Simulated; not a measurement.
```
CELL_PARAMETERS angstrom
0.00000 0.00000 -6.90505
0.00000 -7.28548 0.00000
-6.30941 3.64274 0.00000
ATOMIC_POSITIONS crystal
In 0.49489 0.33062 0.00000
In 0.49489 0.00000 0.33062
In 0.49489 0.66938 0.66938
In 0.99063 0.31029 0.31029
In 0.99063 0.00000 0.68971
In 0.99063 0.68971 0.00000
P 0.12398 0.35339 0.00000
P 0.12398 0.00000 0.35339
P 0.12398 0.64661 0.64661
P 0.61652 0.33601 0.33601
P 0.61652 0.00000 0.66399
P 0.61652 0.66399 0.00000
N 0.89337 0.00000 0.00000
```

Spin-polarised.

Method: DFT PBE, scalar-relativistic, plane waves, PAW.

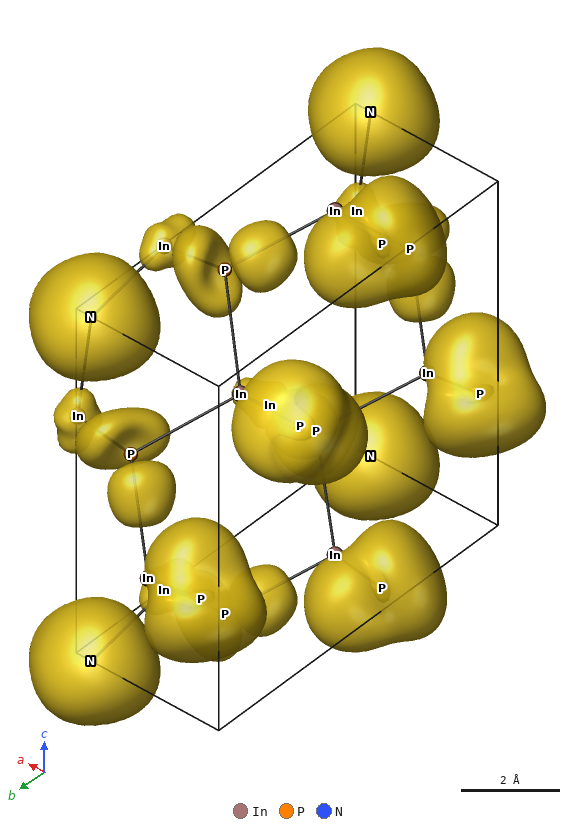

In$_{6}$P$_{6}$N (cell with a defect). Isosurfaces of the spin density (up minus down) at +0.01 (yellow) and −0.01 e/Å³ (cyan), seen at an oblique angle. Sticks mark near contacts.

Core electrons are frozen (PAW), and the valence fields are smoothed inside the atomic spheres.

Question: Describe the spin distribution.

Answer: The spin density sits on N: +1.4 μB in one cell of 13 atoms, with smaller moments on other sites: P (up to +0.17 μB): with much of the spin spread outside that site. The cell of the calculation (13 atoms) carries 2.9 μB of net spin moment. Only one sign reaches the isovalue.

The PBE relaxation behind this (13 atoms in its input) needed 2.5 min on 4 threads of Arm Neoverse V1, with a peak memory of 0.92 GiB. The command was `dft run input.yaml --threads 4 --pin off --max-ram 10240MiB --backend cpu --events-out ev --progress --plain --runs-dir out`. The host was shared, and the program was a development build.
